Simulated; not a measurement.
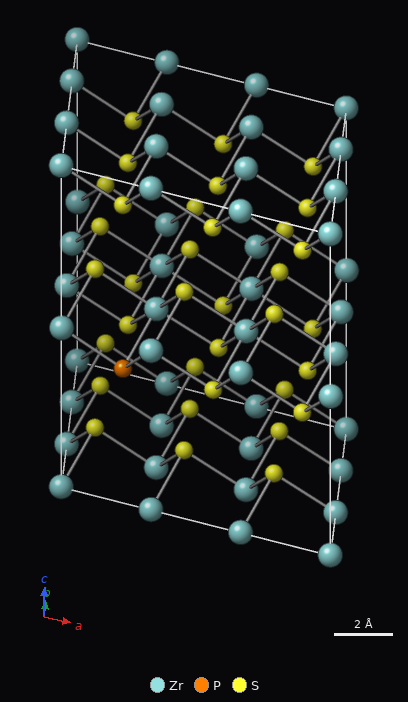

The structure (ball-and-stick view of the cell of the calculation, seen at an oblique angle). An atom can appear more than once, as a periodic image. Near neighbours in the periodic cell (some may lie outside the picture): Zr has 6 S at 2.56 to 2.58 Å; Zr has 1 P at 2.59 Å and 5 S at 2.57 to 2.59 Å; P has 3 Zr at 2.59 Å; S has 3 Zr at 2.56 to 2.59 Å.

# Single-point calculation, with input and output: Zr₁₈PS₃₅ (part 1 of 2)

System: Zr₁₈PS₃₅ (defect cell, 54 atoms in the cell).
Method: DFT PBE, scalar-relativistic, plane waves, PAW, spin-polarised.

The structure derives from a Materials Project entry.

## Output
```
Warning: the band count 236 (scf.n_extra_bands) hosts the net moment |M| = 0.7000 μB (N_el = 431) but caps the reachable moment at 2·n_bands − N_el = 41.0000 μB, below the 270 bands that the automatic rule leaves for it — a moment growing past the seed, or the majority channel's smearing tail, pins there with fewer empty majority states than that count leaves; raise or omit scf.n_extra_bands unless the cap is intended
Warning: checkpoint.read: spin seed differs: saved a542628be56e…, current a304702a8c39…; the loaded state replaces the seed-built initial guess (but the starting_ns of a DFT+U solve that opens without the state's occupation matrices), so the run may converge into the producing seed's basin, or, where the symmetry group that follows from this deck's starting moments and starting_ns does not hold the saved magnetisation, lose that magnetisation at its first build. Where atoms have moved since the state was saved, this difference can also decide whether moments are moved with them. A self-consistent run of this deck without the state starts from its starting moments and, under a DFT+U term, its starting_ns
scf.n_extra_bands = 20 over 216 filled bands (N_el = 431.0): the run solves 236 bands
Engine: dft, aarch64-unknown-linux-gnu
Pseudopotentials: kind: paw
Pseudopotential: Zr, paw, valence charge 12, recommended cutoff 420 eV (normal), Zr.paw
Pseudopotential: P, paw, valence charge 5, recommended cutoff 420 eV (normal), P.paw
Pseudopotential: S, paw, valence charge 6, recommended cutoff 420 eV (normal), S.paw
Functional definition: PBE
  parameter kappa = 0.804
  parameter beta = 0.06672455060314922
  exchange = pbe_x(kappa = kappa, mu = beta*pi^2/3)
  correlation = pbe_c(beta = beta)
Crystal: 54 atoms, lattice volume = 1283.204 Å³
Basis set: ecut = 420 eV, 25067 PW (Γ), exchange–correlation on 150×150×162 points (8 copies of the dense FFT grid, shifted against one another)
Bands: 236, of which v1, the nominal top of the filled ones, is band 216 counted from 1 (215 counted from 0)
Symmetry: 1 space group operations
Space group: P1 (ITA 1), of the structure as read, at distance tolerance 1.1e-4 Å
Magnetic group: BNS 1.1 (UNI 1), of the structure as read, at distance tolerance 1.1e-4 Å
k-points: 5 of 9 (time reversal used)
Non-local potential: Zr, projectors of the file, l = 0: 3, l = 1: 2, l = 2: 2, l = 3: 2
Non-local potential: P, projectors of the file, l = 0: 2, l = 1: 2, l = 2: 2
Non-local potential: S, projectors of the file, l = 0: 2, l = 1: 2, l = 2: 2
PAW form: soft (Blöchl's): semilocal exchange-correlation on the pseudo side does not see the compensation charge
PAW one-centre angular grid: Zr, 590 points (default); XC on 64 Gauss nodes
PAW one-centre angular grid: P, 110 points (default); XC on 64 Gauss nodes
PAW one-centre angular grid: S, 110 points (default); XC on 64 Gauss nodes
Initial density: read from a saved state, or passed on in memory by an earlier SCF of this step, an earlier step, the calling program or the single point that the run made first
Stability of the state it starts from, as read at its close in the collinear treatment: not read negative (Ritz values of 1 − χ₀K, real part plus size of imaginary part, from 0.95 to 1.1, by its mixing steps under no symmetry); its run was given moments
Starting moments: Σ|m| = 0.7 μB on 27 of 54 sites; this step starts from the density that it was given
Initial wavefunctions: pseudopotential atomic-orbital guess
Functional: x = pbe(κ = 0.804, μ = 0.2195149727645171), c = pbe(β = 0.06672455060314922)
iter 1 solved again at ethr=4.41e-8 eV; its pass at ethr=3.10e-3 eV (dr2=1.90e-4 eV) is discarded
SCF iter   1: F=—  HF=-107718.426336 eV  |F-HF|=—  |Δ(HF+E_count)|=         —  Δρ=6.88e-7 (↑2.43e-7 ↓6.88e-7)  dr2=3.02e-8  dr2_m=1.19e-9  M=0.969 μB ∫|m|=1.118 μB  β_m=0.30  ethr=4.41e-8  ⟨swp⟩=5.0  Hψ=17366  notcnv=0
preconditioner: auto → Kerker (q_TF=auto, 2.275 Å⁻¹)  [metal: Δε(μ)=0.038 eV  Ē_g=6.253 eV  σ=0.050 eV  W_gap=0.38  n_scr=242 (ndim 8)  ℏωp=17.6 eV  f_vac=0.028  D(μ)=6.96/eV (n_scr^D=20)]
spin=Collinear: Kerker preconditioning applied to the charge; magnetization (m = ρ↑ − ρ↓) channel mixes plain (no charge-response kernel on spin).
SCF iter   2: F=—  HF=-107718.427771 eV  |F-HF|=—  |Δ(HF+E_count)|=   1.43e-3  Δρ=1.80e-7 (↑1.80e-7 ↓1.72e-7)  dr2=5.16e-9  dr2_m=5.27e-11  M=0.969 μB ∫|m|=1.118 μB  β_m=0.31  ethr=7.00e-12  ⟨swp⟩=5.1  Hψ=9931  notcnv=0
SCF iter   3: F=-107718.427771 eV  HF=-107718.427771 eV  |F-HF|=1.56e-9  |Δ(HF+E_count)|=  4.37e-11  Δρ=1.32e-7 (↑1.32e-7 ↓1.28e-7)  dr2=3.45e-9  dr2_m=3.61e-11  M=0.969 μB ∫|m|=1.118 μB  ethr=1.20e-12  ⟨swp⟩=1.0  Hψ=4766  notcnv=0
SCF 1 converged in 3 iterations: F = -107718.427771 eV  dr2 = 3.45e-9
  greatest PAW one-centre occupation: 0.995 electrons in one spin orbital (limit 2), on the Zr atom at site 1 (counted from 0), in its partial waves of l = 0
NSCF: frozen V_eff on 5 k-points
SCF converged after 3 iterations
Magnetization: 0.9693 μB (215.9846 up, 215.0154 down)
Absolute magnetization: 1.1192 μB (∫|ρ↑−ρ↓|, with the PAW one-centre terms)
Spin contamination: 0.0112 ħ² per cell (⟨S²⟩ above its minimum at these occupations)
Per-site moments (μB) at R_I (Å): [(-0.0006608773880686121, 1.05962659182075), (0.001952252808308132, 1.0608557868556985), (-0.0001760847769312592, 1.060013517729099), (-0.002437536631904931, 1.0583536335190191), (-0.00015917173058875613, 1.060024609211334), (-0.0024427188765572256, 1.0578103371881575), (-0.0006567123843697097, 1.0596393669928998), (0.0019654548130438624, 1.060308453989012), (-0.0006682654984199704, 1.059646471563793), (0.0022912566606272506, 1.0613553421371467), (-0.0006017220384847905, 1.0602810961926488), (-0.003024901572553316, 1.0577529730119521), (-0.0006038674315493711, 1.060153273120563), (-0.003015906708417011, 1.0591214249883436), (-0.00018101337930344978, 1.0602048154014392), (-0.0024463400589761516, 1.0581362913205021), (-0.0006055526474146251, 1.0600293429633492), (-0.003020042272345289, 1.058310957576644), (0.21752359583309633, 1.068453883824819), (0.0072172294910848814, 1.0613573394900042), (0.017493168959458846, 1.058708874288853), (0.008592879089284989, 1.059646471563793), (0.017590233833640938, 1.0578103371881575), (0.008592561551203845, 1.0597647200027407), (0.01739063764382817, 1.0581362913205021), (0.00861519114802608, 1.0596393669928998), (0.017507725176498963, 1.0584265752279276), (0.008666092294964315, 1.059926014032047), (0.004485544572418649, 1.061914074216777), (0.003868353933736739, 1.0613501885534522), (0.017483539041858558, 1.0583536335190191), (0.008577184729011117, 1.05962659182075), (0.004305429182364454, 1.0603234750524202), (0.0075315930453586505, 1.0603707438991232), (0.017661486214787112, 1.05816261304), (0.008625414614123965, 1.0597906724313177), (0.013872209657464324, 1.0632128896527049), (0.044926223938412155, 1.0608557868556985), (0.005957779907584417, 1.060013517729099), (0.004208379869426915, 1.0622415003107109), (0.0140390586094658, 1.0637726966844445), (0.044554461386469964, 1.060881248593297), (0.01394475306114015, 1.0633810938550468), (0.0453320959510903, 1.060308453989012), (0.004989009841675976, 1.0601543050256055), (0.03054480830502813, 1.058310957576644), (0.004972440863865574, 1.060153273120563), (0.03022455198114013, 1.0577529730119521), (0.005959434773788591, 1.0602048154014392), (0.004223352391024012, 1.0625257221712057), (0.005991597760717567, 1.0602716477047245), (0.004252257838377758, 1.061818972822882), (0.004965175770060594, 1.0600293429633492), (0.030245676450094676, 1.058651627938875)]
Free energy (F): -107718.427771 eV
Harris-Foulkes:  -107718.427771 eV  (|F-HF|=1.56e-9)
Internal energy: -107718.419072 eV  (E = F + TS)
E sigma→0 (E₀):  -107718.423421 eV
Entropy (-TS):   -0.008699 eV (-0.161 meV/atom)
Fermi energy:    6.666555 eV
--- Per-component energies (eV) ---
  E_band       = -3208.426797
  E_kinetic    = 9787.255804
  E_local      = -24820.480245  (includes V_loc(G=0)·N_el)
  E_nonlocal   = 2428.610211
  E_hartree    = 8786.646825
  E_xc         = -6381.041497
  E_vxc        = -6569.179476  (∫ρ·V_xc dr)
  E_paw        = -74737.610893  (= ΣΔE_a)
  E_vpaw       = -1607.926201  (= ΣTr[D̂ρ^β])
  E_aug_tail   = 0.000494  (compensation charges beyond the density's cutoff)
  E_ewald      = -22781.799769
  E_smearing   = -0.008699  (= −TS)
  E_closure    = 0.000000  (closes the sum)
  Σ components = -107718.427771   (vs F -107718.427771, Δ=0.00e0)
--- Forces (eV/Å), atoms counted from 1 ---
  atom   1  Zr    -0.00104799    -0.00686711     0.00725122
  atom   2  Zr    -0.01391393    -0.01044884     0.00216160
  atom   3  Zr    -0.01245735     0.00504953     0.00059154
  atom   4  Zr     0.00722757    -0.00286770    -0.00533116
  atom   5  Zr    -0.00672438    -0.01268525     0.00424448
  atom   6  Zr    -0.01296463     0.00691127     0.00417926
  atom   7  Zr    -0.00120569    -0.00334696     0.01052249
  atom   8  Zr     0.00631819    -0.00272627     0.00544215
  atom   9  Zr     0.00286150     0.00412556     0.00511344
  atom  10  Zr     0.00343793     0.00970369     0.01069047
  atom  11  Zr    -0.00231427    -0.00326561     0.00004305
  atom  12  Zr     0.00776960    -0.00932872    -0.00482640
  atom  13  Zr     0.00246279     0.00465155    -0.00162896
  atom  14  Zr     0.00275218     0.00111052    -0.00028620
  atom  15  Zr     0.01023846     0.01032969     0.00358171
  atom  16  Zr    -0.01324109    -0.00029799     0.00211259
  atom  17  Zr     0.00810352    -0.00377421    -0.00134555
  atom  18  Zr     0.00598802    -0.00266153    -0.00884061
  atom  19  P      0.01044654     0.00194505     0.02552791
  atom  20  S      0.00017627    -0.00056427    -0.00500546
  atom  21  S     -0.01072422     0.00587643     0.00993407
  atom  22  S      0.00571040     0.00271751    -0.00484652
  atom  23  S      0.00178125    -0.00673328     0.00531553
  atom  24  S      0.01021012     0.00632788    -0.00559203
  atom  25  S      0.00773590     0.00259876    -0.00166911
  atom  26  S     -0.00129282    -0.01281648    -0.00664980
  atom  27  S      0.00601977     0.00450612     0.00667672
  atom  28  S     -0.00966949     0.00003338    -0.00479780
  atom  29  S     -0.00767959    -0.00060713     0.01323981
  atom  30  S     -0.00507258     0.00082500     0.00042227
  atom  31  S     -0.01337440     0.00137527     0.01659019
  atom  32  S      0.00089109    -0.00727083    -0.00503556
  atom  33  S      0.00536182    -0.00298318     0.01458896
  atom  34  S      0.00317116    -0.00237225    -0.00223391
  atom  35  S     -0.00547501    -0.01383871     0.01156176
  atom  36  S     -0.00583713     0.00697022    -0.00562369
  atom  37  S      0.01426170    -0.00661215    -0.02348538
  atom  38  S     -0.00193119     0.00365155    -0.00483000
  atom  39  S      0.01044611     0.00455193    -0.00899955
  atom  40  S      0.00618639     0.00190753     0.00312185
  atom  41  S      0.00448113     0.02576587    -0.03267596
  atom  42  S      0.00692001    -0.00041233    -0.00324868
  atom  43  S     -0.01982031    -0.01269940    -0.02067764
  atom  44  S      0.00897673     0.00271722     0.00602236
  atom  45  S     -0.00418810    -0.00062079    -0.00729107
  atom  46  S     -0.01091290     0.00684027     0.01016197
  atom  47  S     -0.00246179     0.00132011    -0.00720747
  atom  48  S     -0.00329751     0.00560409     0.01017062
  atom  49  S      0.00344628    -0.00736882    -0.00979959
  atom  50  S      0.00467619    -0.00203927     0.00474576
  atom  51  S     -0.00244811     0.00365318    -0.01296836
  atom  52  S      0.00328958     0.00084223     0.00112201
  atom  53  S      0.00283455     0.00673179    -0.00626546
  atom  54  S     -0.00612853    -0.00343402     0.00602031
  max |Σ_I F_I| component: 5.82e-6 eV/Å
--- Band table (eV; the first three rows and the last of 10) ---
  k-point 0 ↑: bands = ["-42.6390", "-42.6284", "-42.6276", "-42.6270", "-42.6244", "-42.6238", "-42.6227", "-42.6177", "-42.6171", "-42.4548", "-42.4478", "-42.4469", "-42.4318", "-42.4264", "-42.4246", "-42.2261", "-42.2200", "-42.2175", "-20.7363", "-20.7354", "-20.7350", "-20.7333", "-20.7328", "-20.7316", "-20.7169", "-20.7164", "-20.7162", "-20.7160", "-20.6945", "-20.6558", "-20.6554", "-20.6548", "-20.6518", "-20.6511", "-20.6505", "-20.6333", "-20.6329", "-20.5907", "-20.5898", "-20.5891",
      "-20.5876", "-20.5869", "-20.5865", "-20.5571", "-20.5482", "-20.5481", "-20.5471", "-20.5464", "-20.5299", "-20.5146", "-20.5135", "-20.5052", "-20.4986", "-20.4744", "-20.4738", "-20.4701", "-20.4696", "-20.4627", "-20.4483", "-20.4468", "-20.4043", "-20.3808", "-20.3797", "-20.3385", "-20.2887", "-20.2881", "-20.2559", "-20.2542", "-20.2528", "-20.2385", "-20.1893", "-20.1874", "-6.1688", "-5.8960", "-5.3978", "-5.3971", "-5.3907", "-5.3901", "-5.3894", "-5.3873",
      "-5.2428", "-5.2379", "-5.2371", "-5.2266", "-5.2262", "-5.1297", "-5.0613", "-5.0132", "-5.0130", "-5.0093", "-5.0052", "-5.0050", "-4.9954", "-4.9954", "-4.9950", "-4.9945", "-4.9909", "-4.8612", "-4.8578", "-4.8572", "-4.8514", "-4.8508", "-4.8361", "-4.8289", "-4.8276", "-4.8262", "-4.7435", "-2.0605", "2.2230", "2.5885", "2.5905", "2.5909", "2.5981", "2.5986", "2.5989", "2.8589", "2.8596", "2.8601", "2.8987", "2.8999",
      "2.9004", "3.0043", "3.0104", "3.0206", "3.0209", "3.1045", "3.1048", "3.1377", "3.1681", "3.1691", "3.1778", "3.1785", "3.1791", "3.2032", "3.2228", "3.2312", "3.2830", "3.2834", "3.4474", "3.4481", "3.5430", "3.5437", "3.5528", "3.5773", "3.5825", "3.5826", "3.6040", "3.6043", "3.6714", "3.6750", "3.6759", "3.7055", "3.7064", "3.7328", "3.8402", "3.8410", "3.8808", "3.8902", "3.8905", "3.8923",
      "3.8963", "3.8967", "4.0601", "4.0726", "4.0733", "4.1049", "4.2829", "4.2843", "4.3923", "4.4025", "4.4040", "4.4239", "4.4241", "4.4261", "4.4267", "4.4587", "4.4593", "4.5234", "4.5952", "4.5960", "4.7074", "4.7119", "4.7126", "4.8271", "4.9394", "5.0669", "5.0672", "5.2416", "5.2473", "5.2479", "5.2539", "5.2541", "5.2547", "5.4352", "5.4416", "5.4420", "5.4655", "5.4693", "5.4708", "5.4829",
      "5.4832", "5.4839", "5.5051", "5.5969", "5.5971", "5.6682", "5.6756", "5.6768", "5.9290", "5.9297", "5.9902", "6.2013", "6.2014", "6.4699", "6.6137", "6.6145", "7.6120", "7.6132", "7.6169", "7.6212", "7.6223", "7.6246", "7.8212", "7.8223", "7.8244", "7.8617", "7.8625", "7.9249", "7.9253", "7.9285", "8.1555", "8.1560", "8.5925", "8.5926", "8.8365", "8.8393"]
```

Time and hardware: the run behind this (54 atoms in its input, 3 SCF iterations) needed 3.4 min of wall time on 8 threads of Arm Neoverse V2, with a peak memory of 12 GiB. Launch command: `dft run input.yaml --threads 8 --pin off --max-ram 16384MiB --backend cpu --events-out ev --progress --plain --runs-dir out`. The machine was shared, so the time is rough. The program was a development build.
